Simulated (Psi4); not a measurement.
# PBE/def2-SVPD run of CHF3 (trifluoromethane)

Aim: the vertical electron affinity of CHF3 (trifluoromethane) at PBE/def2-SVPD, from 2 runs. 

Program for the calculation: Psi4 1.11.

3 further runs of the same task are left out: 3 set aside as unsound or not needed.

**What was measured.**

From NIST CCCBDB, for the gas: dipole moment 1.65 D.

The runs below are set against these values where they give the same quantity.

### Step 1. The system as given

The species is CHF3 (5 atoms), meant as a singlet with charge 0. As SMILES, `FC(F)F`. Geometry: relaxed at PBE0-D4/def2-TZVP.

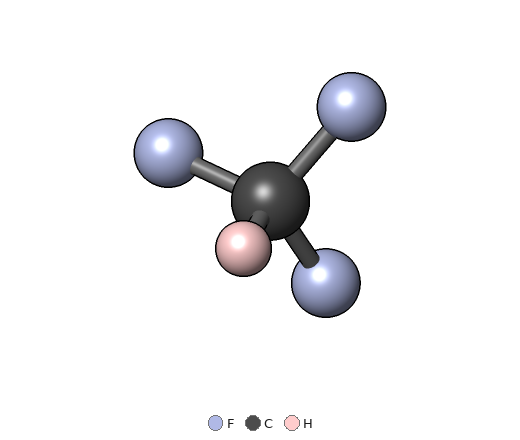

Viewed from a chosen angle; fluorine light blue, carbon dark grey, hydrogen pink.

### Step 2. Energy and forces at PBE/def2-SVPD

input.dat

```
memory 2200 MB

molecule {
  0 1
  F
  C 1 R2
  F 2 R3 1 A3
  F 2 R4 1 A4 3 D4
  H 2 R5 1 A5 3 D5

  R2 = 1.331379
  R3 = 1.331384
  A3 = 108.51936
  R4 = 1.331392
  A4 = 108.51995
  D4 = 117.74182
  R5 = 1.092561
  A5 = 110.40751
  D5 = -121.13036
  symmetry c1
}

set {
  basis def2-SVPD
  puream true
  e_convergence 1e-09
  d_convergence 1e-08
  scf_type pk
  dft_radial_points 99
  dft_spherical_points 590
}

result, w = gradient("pbe", return_wfn=True)
oeprop(w, "MAYER_INDICES", "MULLIKEN_CHARGES", "DIPOLE")
```

Launch:

```
$ psi4 -n 1 input.dat output.dat
```

output.dat:

```text
[...]
  Running in c1 symmetry.
[...]
  Nuclear repulsion =  133.952939064774910
[...]
  Multiplicity = 1
[...]
  Nalpha       = 17
  Nbeta        = 17
[...]
    Number of basis functions: 97
[...]
   @RKS iter   1:  -337.61680899978398   -3.56057e-02   4.60841e-03 DIIS/ADIIS
[...]
   @RKS iter  10:  -337.68251355736697   -9.72022e-12   2.87075e-09 DIIS
[...]
    Orbital Energies [Eh]
    ---------------------
    Doubly Occupied:
       1A    -24.318402     2A    -24.318380     3A    -24.318377
       4A    -10.146946     5A     -1.218006     6A     -1.127204
       7A     -1.127201     8A     -0.654401     9A     -0.559339
      10A     -0.549748    11A     -0.549747    12A     -0.423795
      13A     -0.423793    14A     -0.388080    15A     -0.388079
      16A     -0.364837    17A     -0.353457
[...]
  @RKS Final Energy:  -337.68251355736697
   => Energetics <=
    Nuclear Repulsion Energy =            133.9529390647749096
    One-Electron Energy =                -734.5863621709888776
    Two-Electron Energy =                 299.7290285936953751
    DFT Exchange-Correlation Energy =     -36.7781190448483741
    Empirical Dispersion Energy =           0.0000000000000000
    VV10 Nonlocal Energy =                  0.0000000000000000
    Total Energy =                       -337.6825135573669741
[...]
  -Total Gradient:
     Atom            X                  Y                   Z
    ------   -----------------  -----------------  -----------------
       1        0.001078039390    -0.000665389223     0.018943117316
       2        0.003671768592    -0.002222355750    -0.001601538158
       3        0.001067905268     0.017740499771    -0.006639361169
       4       -0.015221536630    -0.009210308070    -0.006640530154
       5        0.009397914779    -0.005673038105    -0.004082810687
[...]
 Multipole Moments:
 ------------------------------------------------------------------------------------
     Multipole            Electronic (a.u.)      Nuclear  (a.u.)        Total (a.u.)
 ------------------------------------------------------------------------------------
 L = 1.  Multiply by 2.5417464519 to convert [e a0] to [Debye]
 Dipole X            :          0.8510426           -1.3257348           -0.4746921
 Dipole Y            :         -0.5140064            0.8006768            0.2866705
 Dipole Z            :         -0.3699085            0.5761993            0.2062909
 Magnitude           :                                                    0.5916659
[...]
  Mulliken Charges: (a.u.)
   Center  Symbol    Alpha    Beta     Spin     Total
       1     F     4.66507  4.66507  0.00000 -0.33013
       2     C     2.34465  2.34465  0.00000  1.31069
       3     F     4.66507  4.66507  0.00000 -0.33014
       4     F     4.66507  4.66507  0.00000 -0.33015
       5     H     0.66014  0.66014  0.00000 -0.32028
   Total alpha = 17.00000, Total beta = 17.00000, Total charge =  0.00000
  Mayer Bond Indices:
[...]
```

Wall time 17 s (1 thread of Intel Xeon Platinum 8375C at 2.90GHz (Ice Lake), shared host); peak memory 1.1 GiB.

### Step 3. The doublet anion: a single-point energy at UPBE/def2-SVPD

calc.py

```python
import psi4

psi4.set_memory('2200 MB')
psi4.set_num_threads(1)
psi4.core.set_output_file('chf3.out', False)

mol = psi4.geometry("""
-1 2
F     -0.668650    -0.329700     1.079190
C      0.019500     0.056360     0.006820
F      1.047350    -0.773770    -0.157470
F     -0.772570    -0.035090    -1.059420
H      0.374370     1.082210     0.130870
symmetry c1
""")

options = {'basis': 'def2-SVPD', 'reference': 'uks', 'puream': True, 'e_convergence': 1e-09, 'd_convergence': 1e-08, 'scf_type': 'pk', 'dft_radial_points': 99, 'dft_spherical_points': 590, 'maxiter': 100}
psi4.set_options(options)

e = psi4.energy("PBE")
print(f'PBE energy: {e:.10f} Eh')
for k, v in sorted(psi4.core.scalar_variables().items()):
    print(f'{k:45s} {v:18.10f}')
```

Launch:

```
$ python calc.py
```

chf3.out:

```text
[...]
  Running in c1 symmetry.
[...]
  Nuclear repulsion =  133.952934315841190
[...]
  Multiplicity = 2
[...]
  Nalpha       = 18
  Nbeta        = 17
[...]
    Number of basis functions: 97
[...]
   @UKS iter   1:  -337.49742825867338    8.37747e-02   5.04127e-03 DIIS/ADIIS
[...]
   @UKS iter  12:  -337.61563317460508   -2.23395e-11   8.68844e-09 DIIS
[...]
   @S^2 Observed:                7.501201729E-01
[...]
    Orbital Energies [Eh]
    ---------------------
    Alpha Occupied:
       1A    -24.137373     2A    -24.137350     3A    -24.137348
       4A     -9.948442     5A     -1.035474     6A     -0.945559
       7A     -0.945556     8A     -0.470017     9A     -0.372004
      10A     -0.368890    11A     -0.368890    12A     -0.244736
      13A     -0.244734    14A     -0.208353    15A     -0.208352
      16A     -0.185755    17A     -0.167144    18A      0.130556
    Alpha Virtual:
      19A      0.176725    20A      0.182275    21A      0.182276
      22A      0.251305    23A      0.251306    24A      0.261743
      25A      0.264570    26A      0.264571    27A      0.298542
[...]
  @UKS Final Energy:  -337.61563317460508
   => Energetics <=
    Nuclear Repulsion Energy =            133.9529343158411905
    One-Electron Energy =                -740.7187151647764267
    Two-Electron Energy =                 306.0555640427963908
    DFT Exchange-Correlation Energy =     -36.9054163684662271
    Empirical Dispersion Energy =           0.0000000000000000
    VV10 Nonlocal Energy =                  0.0000000000000000
    Total Energy =                       -337.6156331746050796
[...]
 Multipole Moments:
 ------------------------------------------------------------------------------------
     Multipole            Electronic (a.u.)      Nuclear  (a.u.)        Total (a.u.)
 ------------------------------------------------------------------------------------
 L = 1.  Multiply by 2.5417464519 to convert [e a0] to [Debye]
 Dipole X            :         -0.9014246            0.5367396           -0.3646850
 Dipole Y            :         -2.6057253            1.5515684           -1.0541569
 Dipole Z            :         -0.3151486            0.1876370           -0.1275116
 Magnitude           :                                                    1.1227204
[...]
```

Standard output:

```text
PBE energy: -337.6156331746 Eh
CURRENT ENERGY                                   -337.6156331746
CURRENT REFERENCE ENERGY                         -337.6156331746
DD SOLVATION ENERGY                                 0.0000000000
DFT FUNCTIONAL TOTAL ENERGY                      -337.6156331746
DFT TOTAL ENERGY                                 -337.6156331746
DFT VV10 ENERGY                                     0.0000000000
DFT XC ENERGY                                     -36.9054163685
GRID ELECTRONS ALPHA                               18.0000003181
GRID ELECTRONS BETA                                17.0000001839
GRID ELECTRONS TOTAL                               35.0000005019
NUCLEAR REPULSION ENERGY                          133.9529343158
ONE-ELECTRON ENERGY                              -740.7187151648
PCM POLARIZATION ENERGY                             0.0000000000
PE ENERGY                                           0.0000000000
SCF ITERATION ENERGY                             -337.6156331746
SCF ITERATIONS                                     12.0000000000
SCF TOTAL ENERGY                                 -337.6156331746
TWO-ELECTRON ENERGY                               306.0555640428
XC GRID RADIAL POINTS                              99.0000000000
XC GRID SPHERICAL POINTS                          590.0000000000
XC GRID TOTAL POINTS                           283097.0000000000
```

Run time: 20 s. Hardware: 1 thread of Intel Xeon Platinum 8375C at 2.90GHz (Ice Lake), shared host; peak memory 1.1 GiB.

### Step 4. Summary of results

At PBE/def2-SVPD:

| quantity | value |
| --- | --- |
| singlet CHF3: total energy | -337.68251 Eh |
| singlet CHF3: dipole moment | 1.50 D |
| singlet CHF3: HOMO energy | -9.62 eV |
| singlet CHF3: LUMO energy | 0.15 eV |
| singlet CHF3: HOMO–LUMO gap | 9.77 eV |
| singlet CHF3: largest force on an atom | 0.977 eV/Å |
| doublet anion: total energy | -337.61563 Eh |
| doublet anion: HOMO energy (highest over α and β) | 3.55 eV |
| doublet anion: LUMO energy (lowest over α and β) | 4.16 eV |
| doublet anion: ⟨S²⟩ | 0.750 |
| vertical electron affinity (to the doublet anion) | -1.820 eV |

**Reading.** The anion lies 1.82 eV (42 kcal/mol) above the neutral: the electron isn't bound at this level, and such a value depends on the basis. The largest force (singlet CHF3) is 0.98 eV/Å: the shape isn't a stationary point for this species at this level. At PBE/def2-SVPD: Experiment gives 1.65 D for the dipole moment (NIST CCCBDB), so the computed value is 0.15 D (9 %) too low. The HOMO (doublet anion) lies at positive energy, 3.55 eV, as semi-local functionals often give for anions; only total energies tell whether the electron is bound.
